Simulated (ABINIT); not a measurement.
# Electronic-structure run of Au (part 3 of 3)

Au (Im-3m, 1 atom in the cell); Kohn-Sham DFT of a periodic cell, BLYP, JTH PAW PBE v2.0, no spin polarisation (ABINIT 10.8.3); cutoff 653.07 eV, 11×11×11 k-mesh, fermi-dirac of 0.05 eV. The structure derives from a Materials Project entry.

Geometry of the input (Å; fractional positions):
```
-1.6573  1.6573  1.6573
1.6573  -1.6573  1.6573
1.6573  1.6573  -1.6573
Au 0.0000  0.0000  0.0000
```

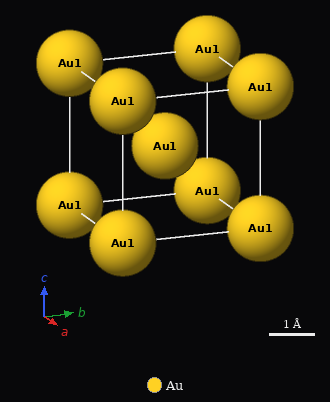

*The input geometry (spheres-only view of the cell 2 times as large as that of the calculation, set on its symmetry axes, seen slightly off an axis; atoms are numbered from 1 in the order of the input). An atom can appear more than once, as a periodic image.*

### Log, continued
```
  4.7065E-01  6.0462E-01  6.0462E-01  1.1469E+00  1.2464E+00  1.2526E+00
  1.2526E+00  1.4428E+00  1.4428E+00  1.5343E+00
 Non-SCF case, kpt   37 (  0.22500  0.22500  0.22500), residuals and eigenvalues=
  2.31E-12  8.53E-12  6.48E-12  5.02E-12  8.56E-12  5.20E-12  3.67E-12  7.14E-12
  7.72E-12  3.58E-12  7.54E-12  8.88E-12  7.70E-12  5.76E-12  3.06E-10  1.36E-04
  7.9999E-02  7.9999E-02  9.6427E-02  1.7107E-01  1.7107E-01  3.6108E-01
  4.7727E-01  5.6455E-01  5.6455E-01  1.2094E+00  1.2673E+00  1.2673E+00
  1.2707E+00  1.3714E+00  1.3714E+00  1.6135E+00
 Non-SCF case, kpt   38 (  0.25000  0.25000  0.25000), residuals and eigenvalues=
  2.24E-12  3.81E-12  4.88E-12  1.99E-12  8.19E-12  6.77E-12  4.68E-12  3.12E-12
  7.60E-12  3.46E-12  3.90E-12  8.57E-12  3.13E-12  1.22E-11  2.19E-11  2.34E-06
  8.6250E-02  8.6250E-02  8.6250E-02  1.7154E-01  1.7154E-01  3.6273E-01
  5.2956E-01  5.2956E-01  5.2956E-01  1.2791E+00  1.2791E+00  1.2791E+00
  1.3016E+00  1.3016E+00  1.3016E+00  1.6080E+00
 Non-SCF case, kpt   39 (  0.27500  0.17500  0.27500), residuals and eigenvalues=
  4.51E-12  3.60E-12  9.43E-12  2.50E-12  8.09E-12  5.30E-12  4.74E-12  6.03E-12
  4.38E-12  9.84E-12  8.37E-12  9.36E-12  5.58E-11  2.56E-10  2.25E-10  1.20E-05
  7.1743E-02  9.3033E-02  9.3033E-02  1.7111E-01  1.7111E-01  3.6445E-01
  5.0096E-01  5.0096E-01  5.9981E-01  1.2096E+00  1.2096E+00  1.3258E+00
  1.3258E+00  1.3276E+00  1.3556E+00  1.5624E+00
 Non-SCF case, kpt   40 (  0.30000  0.10000  0.30000), residuals and eigenvalues=
  5.66E-12  5.35E-12  8.16E-12  4.47E-12  9.44E-12  6.40E-12  7.07E-12  6.08E-12
  9.63E-12  3.47E-12  5.65E-12  7.31E-12  5.25E-12  9.98E-12  4.07E-11  1.86E-05
  5.9885E-02  9.8303E-02  9.8303E-02  1.7012E-01  1.7012E-01  3.6972E-01
  4.8037E-01  4.8037E-01  6.7825E-01  1.1386E+00  1.1386E+00  1.3369E+00
  1.3633E+00  1.3633E+00  1.4387E+00  1.4552E+00
 Non-SCF case, kpt   41 (  0.32500  0.02500  0.32500), residuals and eigenvalues=
  9.43E-12  2.14E-12  3.54E-12  2.41E-12  7.00E-12  9.10E-12  6.08E-12  7.39E-12
  9.30E-12  9.07E-12  4.09E-12  6.50E-12  3.87E-06  1.23E-10  1.48E-08  7.33E-06
  5.5421E-02  9.9551E-02  9.9551E-02  1.6977E-01  1.6977E-01  3.7724E-01
  4.6895E-01  4.6895E-01  7.6131E-01  1.0736E+00  1.0736E+00  1.3041E+00
  1.3721E+00  1.4024E+00  1.4024E+00  1.5279E+00
 Non-SCF case, kpt   42 (  0.35000 -0.05000  0.35000), residuals and eigenvalues=
  5.57E-12  7.89E-12  9.25E-12  5.49E-12  7.27E-12  7.38E-12  2.51E-12  4.21E-12
  7.70E-12  7.53E-12  6.71E-12  8.23E-12  1.75E-09  2.70E-10  9.70E-10  1.20E-04
  6.0757E-02  9.4871E-02  9.4871E-02  1.7169E-01  1.7169E-01  3.8624E-01
  4.6647E-01  4.6647E-01  8.4369E-01  1.0151E+00  1.0151E+00  1.2097E+00
  1.3478E+00  1.4373E+00  1.4373E+00  1.6228E+00
 Non-SCF case, kpt   43 (  0.37500 -0.12500  0.37500), residuals and eigenvalues=
  4.31E-12  4.95E-12  5.11E-12  4.75E-12  6.76E-12  5.89E-12  2.71E-12  6.12E-12
  1.94E-12  4.82E-12  8.44E-12  5.92E-12  6.68E-12  8.18E-10  2.27E-08  1.86E-04
  7.6500E-02  8.4748E-02  8.4748E-02  1.7639E-01  1.7639E-01  3.9673E-01
  4.7100E-01  4.7100E-01  9.0483E-01  9.6395E-01  9.6395E-01  1.1298E+00
  1.3317E+00  1.4645E+00  1.4645E+00  1.6780E+00
 Non-SCF case, kpt   44 (  0.40000 -0.20000  0.40000), residuals and eigenvalues=
  2.35E-12  3.62E-12  7.06E-12  4.10E-12  8.57E-12  7.25E-12  5.07E-12  8.05E-12
  2.60E-12  3.36E-12  8.04E-12  7.74E-12  7.33E-12  6.10E-09  4.42E-08  2.56E-06
  7.1785E-02  7.1785E-02  1.0167E-01  1.8294E-01  1.8294E-01  4.0932E-01
  4.7950E-01  4.7950E-01  8.8540E-01  9.2095E-01  9.2095E-01  1.1337E+00
  1.3183E+00  1.4853E+00  1.4853E+00  1.6910E+00
 Non-SCF case, kpt   45 (  0.42500 -0.27500  0.42500), residuals and eigenvalues=
  3.26E-12  9.31E-12  8.06E-12  5.97E-12  5.81E-12  4.76E-12  4.32E-12  5.30E-12
  9.11E-12  9.79E-12  6.77E-12  8.19E-12  4.15E-12  1.85E-08  7.00E-08  8.68E-06
  5.8856E-02  5.8856E-02  1.3343E-01  1.8998E-01  1.8998E-01  4.2547E-01
  4.8881E-01  4.8881E-01  8.0260E-01  8.8707E-01  8.8707E-01  1.1943E+00
  1.3217E+00  1.5016E+00  1.5016E+00  1.6940E+00
 Non-SCF case, kpt   46 (  0.45000 -0.35000  0.45000), residuals and eigenvalues=
  4.62E-12  5.49E-12  1.62E-12  5.97E-12  5.04E-12  8.21E-12  4.49E-12  7.99E-12
  8.56E-12  6.67E-12  7.66E-12  8.35E-12  8.33E-12  1.13E-09  1.64E-08  4.21E-04
  4.8181E-02  4.8181E-02  1.6636E-01  1.9622E-01  1.9622E-01  4.4776E-01
  4.9652E-01  4.9652E-01  7.1147E-01  8.6294E-01  8.6294E-01  1.2254E+00
  1.3776E+00  1.5133E+00  1.5133E+00  1.6977E+00
 Non-SCF case, kpt   47 (  0.47500 -0.42500  0.47500), residuals and eigenvalues=
  1.23E-12  5.79E-12  2.59E-12  6.29E-12  9.55E-12  6.26E-12  3.78E-12  9.35E-12
  7.11E-12  7.74E-12  9.29E-12  8.88E-12  1.67E-10  1.66E-11  2.77E-10  4.26E-05
  4.1230E-02  4.1230E-02  1.9218E-01  2.0054E-01  2.0054E-01  4.7861E-01
  5.0134E-01  5.0134E-01  6.3127E-01  8.4866E-01  8.4866E-01  1.2269E+00
  1.4672E+00  1.5196E+00  1.5196E+00  1.7006E+00
 Non-SCF case, kpt   48 (  0.50000 -0.50000  0.50000), residuals and eigenvalues=
  7.23E-12  7.99E-12  5.15E-12  9.62E-12  8.58E-12  3.83E-12  7.93E-12  8.21E-12
  8.00E-12  9.43E-12  8.15E-12  7.14E-12  9.51E-12  5.18E-10  5.31E-09  7.32E-05
  3.8825E-02  3.8825E-02  2.0208E-01  2.0208E-01  2.0208E-01  5.0295E-01
  5.0295E-01  5.0295E-01  5.8895E-01  8.4397E-01  8.4397E-01  1.2254E+00
  1.5215E+00  1.5215E+00  1.5215E+00  1.7030E+00

--- !ResultsGS
iteration_state: {dtset: 2, }
comment   : Summary of ground state results
lattice_vectors:
- [ -3.1317845,   3.1317845,   3.1317845, ]
- [  3.1317845,  -3.1317845,   3.1317845, ]
- [  3.1317845,   3.1317845,  -3.1317845, ]
lattice_lengths: [   5.42441,    5.42441,    5.42441, ]
lattice_angles: [109.471, 109.471, 109.471, ] # degrees, (23, 13, 12)
lattice_volume:   1.2286710E+02
convergence: {deltae:  0.000E+00, res2:  0.000E+00, residm:  9.981E-12, diffor:  0.000E+00, }
etotal    :  -3.40621103E+01
entropy   :   0.00000000E+00
fermie    :   2.64198482E-01
cartesian_stress_tensor: null
pressure_GPa: null
xred      :
- [  0.0000E+00,   0.0000E+00,   0.0000E+00, Au]
cartesian_forces: null
force_length_stats: {min: null, max: null, mean: null, }
...

 Integrated electronic density in atomic spheres:
 ------------------------------------------------
 Atom  Sphere_radius  Integrated_density
    1        2.50870          9.46968827

================================================================================

 ----iterations are completed or convergence reached----

 Mean square residual over all n,k,spin=   62.723E-13; max=  99.808E-13
 reduced coordinates (array xred) for    1 atoms
       0.000000000000      0.000000000000      0.000000000000

 cartesian coordinates (angstrom) at end:
    1      0.00000000000000     0.00000000000000     0.00000000000000
 length scales=  1.000000000000  1.000000000000  1.000000000000 bohr
              =  0.529177210544  0.529177210544  0.529177210544 angstroms
 Eigenvalues (   eV  ) for nkpt=  48  k points:
 kpt#   1, nband= 16, wtk=  1.00000, kpt=  0.0000  0.0000  0.0000 (reduced coord)
  -1.79403    2.72937    2.72937    2.72937    4.46659    4.46659   24.76055   24.76055
  24.76055   30.27657   30.27657   30.27657   32.04070   32.04070   36.78821   36.78908
 kpt#   2, nband= 16, wtk=  1.00000, kpt=  0.0455 -0.0455  0.0455 (reduced coord)
  -1.64986    2.73651    2.73651    2.77850    4.38626    4.49693   24.56682   24.91716
  24.91716   28.37974   29.74860   29.74860   32.56274   33.41048   36.85512   37.24578
 kpt#   3, nband= 16, wtk=  1.00000, kpt=  0.0909 -0.0909  0.0909 (reduced coord)
  -1.22654    2.76514    2.76514    2.92323    4.15491    4.58050   24.12991   25.22838
  25.22838   25.81523   28.66126   28.66126   33.97163   34.55760   36.57658   38.29414
 kpt#   4, nband= 16, wtk=  1.00000, kpt=  0.1364 -0.1364  0.1364 (reduced coord)
  -0.55580    2.83432    2.83432    3.15560    3.79937    4.70038   23.48367   23.67133
  24.88849   24.88849   28.25310   28.25310   35.14164   36.00861   36.05853   39.59395
 kpt#   5, nband= 16, wtk=  1.00000, kpt=  0.1818 -0.1818  0.1818 (reduced coord)
   0.29111    2.96841    2.96841    3.35835    3.46209    4.85449   21.58253   23.30657
  23.41611   23.41611   29.19869   29.19869   35.32647   35.59419   38.50108   39.36817
 kpt#   6, nband= 16, wtk=  1.00000, kpt=  0.2273 -0.2273  0.2273 (reduced coord)
   1.15622    2.87557    3.18963    3.18963    3.82342    5.12266   20.20565   21.56232
  21.56232   23.06528   30.80758   30.80758   34.39439   35.08944   37.59722   41.34739
 kpt#   7, nband= 16, wtk=  1.00000, kpt=  0.2727 -0.2727  0.2727 (reduced coord)
   1.74868    2.39370    3.51136    3.51136    4.21452    5.74611   19.35722   19.67225
  19.67225   22.93596   31.85919   32.73871   32.73871   34.60564   37.51238   43.86726
 kpt#   8, nband= 16, wtk=  1.00000, kpt=  0.3182 -0.3182  0.3182 (reduced coord)
   1.86626    1.95019    3.93189    3.93189    4.60508    6.93077   17.87420   17.87420
  18.92485   22.89064   29.03085   34.17326   34.84110   34.84110   38.01448   45.31930
 kpt#   9, nband= 16, wtk=  1.00000, kpt=  0.3636 -0.3636  0.3636 (reduced coord)
   1.57540    1.66010    4.42609    4.42609    4.96106    8.57081   16.25858   16.25858
  18.65746   22.89757   26.43385   33.81843   36.98783   36.98783   38.78910   46.45145
 kpt#  10, nband= 16, wtk=  1.00000, kpt=  0.4091 -0.4091  0.4091 (reduced coord)
   1.29216    1.36736    4.93238    4.93238    5.24772   10.47014   14.92684   14.92684
  18.14982   22.92680   24.40944   33.55755   39.02420   39.02420   39.78588   47.08765
 kpt#  11, nband= 16, wtk=  1.00000, kpt=  0.4545 -0.4545  0.4545 (reduced coord)
   1.11615    1.14017    5.33836    5.33836    5.43423   12.42948   14.01637   14.01637
  17.04261   22.95451   23.28024   33.39911   40.68409   40.68409   40.85013   46.61780
 kpt#  12, nband= 16, wtk=  1.00000, kpt=  0.5000 -0.5000  0.5000 (reduced coord)
   1.05648    1.05648    5.49899    5.49899    5.49899   13.68608   13.68608   13.68608
  16.02617   22.96549   22.96549   33.34612   41.40275   41.40275   41.40275   46.34103
 kpt#  13, nband= 16, wtk=  1.00000, kpt=  0.4375 -0.4375  0.5000 (reduced coord)
   1.11782    1.13125    5.27582    5.34207    5.51161   12.88102   13.46243   13.99508
  17.15793   23.03607   23.16735   33.38894   40.06916   40.78157   41.69814   46.15718
 kpt#  14, nband= 16, wtk=  1.00000, kpt=  0.3750 -0.3750  0.5000 (reduced coord)
   1.28385    1.35434    4.70871    4.90619    5.54770   11.84995   12.83983   14.81637
  18.99424   23.39316   23.74756   33.42379   37.59387   39.70818   42.55276   45.49700
 kpt#  15, nband= 16, wtk=  1.00000, kpt=  0.3125 -0.3125  0.5000 (reduced coord)
   1.48712    1.72186    3.99043    4.32878    5.60210   11.15067   11.92847   15.94699
  20.32753   24.57604   24.65465   33.17127   35.06904   39.07828   43.88258   44.42645
 kpt#  16, nband= 16, wtk=  1.00000, kpt=  0.2500 -0.2500  0.5000 (reduced coord)
   1.57263    2.22596    3.27240    3.87753    5.66690   10.75063   10.84556   17.21639
  20.74272   25.84088   26.84067   32.40726   32.80442   39.28069   43.45621   44.29075
 kpt#  17, nband= 16, wtk=  1.00000, kpt=  0.1875 -0.1875  0.5000 (reduced coord)
   1.37885    2.64763    2.85137    3.80253    5.73238    9.69276   10.54537   18.49562
  20.68323   27.26027   29.60239   30.97137   31.29927   40.15817   42.63261   43.82701
 kpt#  18, nband= 16, wtk=  1.00000, kpt=  0.1250 -0.1250  0.5000 (reduced coord)
   1.02827    2.17081    3.56429    4.00569    5.78845    8.56471   10.45028   19.65767
  20.46742   28.83255   29.54450   30.16330   32.48645   41.06245   41.32829   41.99661
 kpt#  19, nband= 16, wtk=  1.00000, kpt=  0.0625 -0.0625  0.5000 (reduced coord)
   0.74623    1.87366    4.23207    4.26721    5.82621    7.59818   10.41209   20.25906
  20.52585   28.72865   29.28281   30.32962   34.78330   38.76599   41.59843   42.36627
 kpt#  20, nband= 16, wtk=  1.00000, kpt=  0.0000  0.0000  0.5000 (reduced coord)
   0.64272    1.77286    4.32450    4.63016    5.83951    7.14503   10.40233   20.17387
  20.86105   28.45591   28.93991   31.06403   35.72342   37.76322   41.46290   42.79675
 kpt#  21, nband= 16, wtk=  1.00000, kpt=  0.0000  0.0000  0.4375 (reduced coord)
   0.65466    1.80615    4.29403    4.62033    5.68175    6.20020   11.60786   20.34576
  21.18029   28.32589   28.78440   31.30043   34.28070   39.27218   40.86354   42.48748
 kpt#  22, nband= 16, wtk=  1.00000, kpt=  0.0000  0.0000  0.3750 (reduced coord)
   0.64952    1.90214    4.17363    4.59407    4.79831    5.25842   13.85728   20.85067
  22.08109   28.01491   28.33509   31.91074   32.32580   39.72015   41.18726   41.70707
 kpt#  23, nband= 16, wtk=  1.00000, kpt=  0.0000  0.0000  0.3125 (reduced coord)
   0.48699    2.04923    3.50603    4.25293    4.55926    4.68365   16.41526   21.65459
  23.42680   27.63430   27.65138   30.57009   32.71498   38.67388   40.73131   41.02739
 kpt#  24, nband= 16, wtk=  1.00000, kpt=  0.0000  0.0000  0.2500 (reduced coord)
   0.00806    2.22837    2.95123    4.07540    4.18306    4.52484   19.10727   22.68815
  25.05579   26.84020   27.26415   29.14622   33.48337   37.96548   38.90385   39.85583
 kpt#  25, nband= 16, wtk=  1.00000, kpt=  0.0000  0.0000  0.1875 (reduced coord)
  -0.66212    2.41414    2.78437    3.52502    4.20848    4.49728   21.75685   23.79139
  26.03454   26.79976   27.03946   28.22140   33.81116   37.48240   37.60519   37.80678
 kpt#  26, nband= 16, wtk=  1.00000, kpt=  0.0000  0.0000  0.1250 (reduced coord)
  -1.26342    2.57727    2.74908    3.09448    4.30833    4.47908   23.85825   24.57832
  25.36049   27.41501   28.16375   28.46153   33.39635   35.58526   37.04698   37.35042
 kpt#  27, nband= 16, wtk=  1.00000, kpt=  0.0000  0.0000  0.0625 (reduced coord)
  -1.65805    2.68938    2.73507    2.82230    4.41920    4.46948   24.65451   24.77191
  24.91566   28.98536   29.18053   29.75750   32.65430   33.44227   36.85530   37.08299
 kpt#  28, nband= 16, wtk=  1.00000, kpt=  0.0000  0.0000  0.0000 (reduced coord)
  -1.79403    2.72937    2.72937    2.72937    4.46659    4.46659   24.76055   24.76055
  24.76055   30.27657   30.27657   30.27657   32.04070   32.04070   36.78821   36.78908
 kpt#  29, nband= 16, wtk=  1.00000, kpt=  0.0250  0.0250  0.0250 (reduced coord)
  -1.66353    2.70491    2.70491    2.83424    4.44557    4.44557   24.73361   24.73361
  24.86167   29.07490   29.44711   29.44711   33.04198   33.04201   36.98820   37.00549
 kpt#  30, nband= 16, wtk=  1.00000, kpt=  0.0500  0.0500  0.0500 (reduced coord)
  -1.28416    2.62826    2.62826    3.15069    4.40068    4.40068   24.33097   24.33097
  25.16498   26.56288   28.92358   28.92358   34.08668   34.08983   36.68925   37.96070
 kpt#  31, nband= 16, wtk=  1.00000, kpt=  0.0750  0.0750  0.0750 (reduced coord)
  -0.69271    2.49899    2.49899    3.68408    4.36971    4.36971   23.24590   23.24590
  23.72596   25.67028   29.58551   29.58551   34.37667   34.37832   35.83117   39.83700
 kpt#  32, nband= 16, wtk=  1.00000, kpt=  0.1000  0.1000  0.1000 (reduced coord)
   0.04899    2.33597    2.33597    4.37764    4.37764    4.44129   20.89873   21.82912
  21.82912   26.37728   31.10198   31.10198   34.28027   34.28048   34.93242   42.15902
 kpt#  33, nband= 16, wtk=  1.00000, kpt=  0.1250  0.1250  0.1250 (reduced coord)
   0.85632    2.17721    2.17721    4.42331    4.42331    5.42394   18.24029   20.36925
  20.36925   27.28548   33.10480   33.10480   34.11938   34.11938   34.17753   44.36186
 kpt#  34, nband= 16, wtk=  1.00000, kpt=  0.1500  0.1500  0.1500 (reduced coord)
   1.62773    2.06266    2.06266    4.49015    4.49015    6.61325   15.87832   18.96812
  18.96812   28.39418   33.70761   33.89543   33.89543   35.54624   35.54624   44.69600
 kpt#  35, nband= 16, wtk=  1.00000, kpt=  0.1750  0.1750  0.1750 (reduced coord)
   2.02008    2.02008    2.25027    4.55963    4.55963    7.94133   13.96966   17.65839
  17.65839   29.70235   33.60943   33.90092   33.90092   38.02240   38.02240   42.70187
 kpt#  36, nband= 16, wtk=  1.00000, kpt=  0.2000  0.2000  0.2000 (reduced coord)
   2.06028    2.06028    2.60772    4.61752    4.61752    9.19590   12.80696   16.45248
  16.45248   31.20854   33.91594   34.08405   34.08405   39.26060   39.26075   41.74967
 kpt#  37, nband= 16, wtk=  1.00000, kpt=  0.2250  0.2250  0.2250 (reduced coord)
   2.17687    2.17687    2.62392    4.65509    4.65509    9.82553   12.98720   15.36229
  15.36229   32.91061   34.48410   34.48410   34.57859   37.31642   37.31642   43.90504
 kpt#  38, nband= 16, wtk=  1.00000, kpt=  0.2500  0.2500  0.2500 (reduced coord)
   2.34698    2.34698    2.34698    4.66797    4.66797    9.87028   14.40996   14.40996
  14.40996   34.80535   34.80535   34.80535   35.41933   35.41933   35.41933   43.75718
 kpt#  39, nband= 16, wtk=  1.00000, kpt=  0.2750  0.1750  0.2750 (reduced coord)
   1.95223    2.53155    2.53155    4.65600    4.65600    9.91722   13.63179   13.63179
  16.32170   32.91438   32.91438   36.07748   36.07748   36.12464   36.88775   42.51485
 kpt#  40, nband= 16, wtk=  1.00000, kpt=  0.3000  0.1000  0.3000 (reduced coord)
   1.62956    2.67496    2.67496    4.62919    4.62919   10.06046   13.07162   13.07162
  18.45622   30.98245   30.98245   36.37758   37.09642   37.09642   39.14965   39.59838
 kpt#  41, nband= 16, wtk=  1.00000, kpt=  0.3250  0.0250  0.3250 (reduced coord)
   1.50808    2.70891    2.70891    4.61961    4.61961   10.26518   12.76080   12.76080
  20.71627   29.21318   29.21318   35.48749   37.33801   38.16236   38.16236   41.57725
 kpt#  42, nband= 16, wtk=  1.00000, kpt=  0.3500 -0.0500  0.3500 (reduced coord)
   1.65329    2.58157    2.58157    4.67192    4.67192   10.51023   12.69330   12.69330
  22.95786   27.62296   27.62296   32.91838   36.67591   39.11181   39.11181   44.15890
 kpt#  43, nband= 16, wtk=  1.00000, kpt=  0.3750 -0.1250  0.3750 (reduced coord)
   2.08167    2.30612    2.30612    4.79991    4.79991   10.79556   12.81660   12.81660
  24.62157   26.23033   26.23033   30.74444   36.23753   39.85112   39.85112   45.65991
 kpt#  44, nband= 16, wtk=  1.00000, kpt=  0.4000 -0.2000  0.4000 (reduced coord)
   1.95336    1.95336    2.76657    4.97803    4.97803   11.13830   13.04784   13.04784
  24.09296   25.06037   25.06037   30.84874   35.87218   40.41601   40.41601   46.01558
 kpt#  45, nband= 16, wtk=  1.00000, kpt=  0.4250 -0.2750  0.4250 (reduced coord)
   1.60155    1.60155    3.63072    5.16954    5.16954   11.57753   13.30118   13.30118
  21.83997   24.13843   24.13843   32.49940   35.96596   40.86051   40.86051   46.09601
 kpt#  46, nband= 16, wtk=  1.00000, kpt=  0.4500 -0.3500  0.4500 (reduced coord)
   1.31107    1.31107    4.52691    5.33951    5.33951   12.18419   13.51091   13.51091
  19.36002   23.48171   23.48171   33.34576   37.48532   41.17811   41.17811   46.19812
 kpt#  47, nband= 16, wtk=  1.00000, kpt=  0.4750 -0.4250  0.4750 (reduced coord)
   1.12193    1.12193    5.22936    5.45696    5.45696   13.02352   13.64228   13.64228
  17.17777   23.09335   23.09335   33.38480   39.92505   41.35164   41.35164   46.27633
 kpt#  48, nband= 16, wtk=  1.00000, kpt=  0.5000 -0.5000  0.5000 (reduced coord)
   1.05648    1.05648    5.49899    5.49899    5.49899   13.68608   13.68608   13.68608
  16.02617   22.96549   22.96549   33.34612   41.40275   41.40275   41.40275   46.34103

== END DATASET(S) ==============================================================
================================================================================

 -outvars: echo values of variables after computation  --------
            acell      1.0000000000E+00  1.0000000000E+00  1.0000000000E+00 Bohr
           etotal1    -3.4062110346E+01
            fcart1    -0.0000000000E+00 -0.0000000000E+00 -0.0000000000E+00
            rprim     -3.1317845248E+00  3.1317845248E+00  3.1317845248E+00
                       3.1317845248E+00 -3.1317845248E+00  3.1317845248E+00
                       3.1317845248E+00  3.1317845248E+00 -3.1317845248E+00
           strten1    -3.2097367750E-04 -3.2097367750E-04 -3.2097367750E-04
                       0.0000000000E+00  0.0000000000E+00  0.0000000000E+00
 Calculation completed.
```

### Summary

- outcome: converged
- space group (tolerance 0.01 Å): Im-3m (229)
- electrons treated: 11
- free energy: −926.8772 eV
- Fermi energy: 7.189 eV
- gap on the k-point mesh: none (metallic)
- pressure: 9.44 GPa
- largest force (length of the vector): under 0.001 eV/Å
- hardware: 1 thread of Arm Neoverse V1, 24 GiB of memory available, shared host
- wall time: 33 s
- peak memory: 0.1 GiB

Spin–orbit coupling is left out, which matters for Au. The cell is under a pressure of 9.4 GPa at this level, so it is not at its volume of zero pressure.
